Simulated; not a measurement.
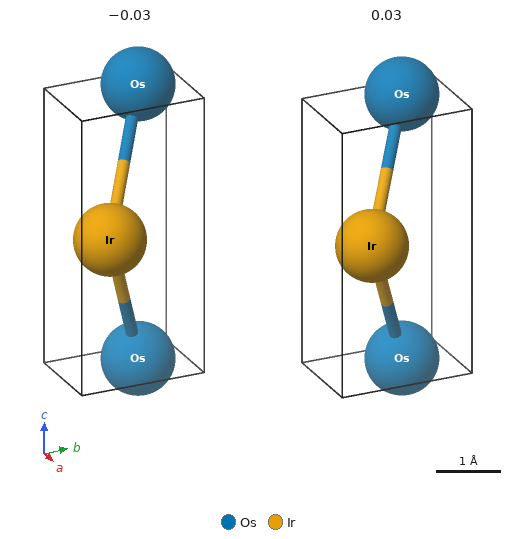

A crystal of IrOs (set up in P-6m2), under biaxial strain in the a–b plane (c relaxed, atoms fixed by symmetry), with energies (extrapolated to zero smearing) counted from the relaxed crystal, which is the row at zero. The picture shows the first and the last member. The picture is a ball-and-stick view of the cell of the calculation, seen slightly off an axis.

Computed with an electronic-structure code: DFT r2SCAN, scalar-relativistic, plane waves, PAW. (plane-wave cutoff 500 eV; k-point mesh 18 × 18 × 10; occupations gaussian; smearing width 0.1 eV; no spin polarisation; force threshold 0.008 eV/Å)

```
strain  energy (meV/atom)  a (Å)  c (Å)
 −0.03              70.33  2.653  4.443
 −0.02              30.30  2.680  4.413
 −0.01                  ?      ?      ?
   0.0               0.00  2.735  4.356
  0.01               7.12  2.762  4.330
  0.02              26.88  2.789  4.303
  0.03              57.23  2.817  4.275
```

**One row is withheld. What does the calculation give there?**

A parabola through three neighbouring rows (−0.03, −0.02, 0.0) gives, with Lagrange weights, (−0.3333)(70.33) + (1.0000)(30.30) + (0.3333)(0.00) = 6.86 meV/atom. The calculation gives 7.37 meV/atom (a = 2.707 Å, c = 4.383 Å). The estimate is 0.51 meV/atom too low. From the first member to the last: Os–Os 2.653 → 2.817 Å, Ir–Ir 2.653 → 2.817 Å, Ir–Os 2.698 → 2.686 Å.

The whole series:

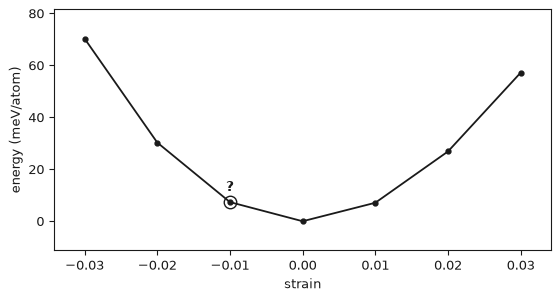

Wall-clock times with 2 atoms in the input, where recorded: r2SCAN single point, 23 s; r2SCAN cell relaxation (6 runs), 45 to 93 s each. They ran on one thread (processor not recorded). This isn't a like-for-like benchmark. The program was a development build.
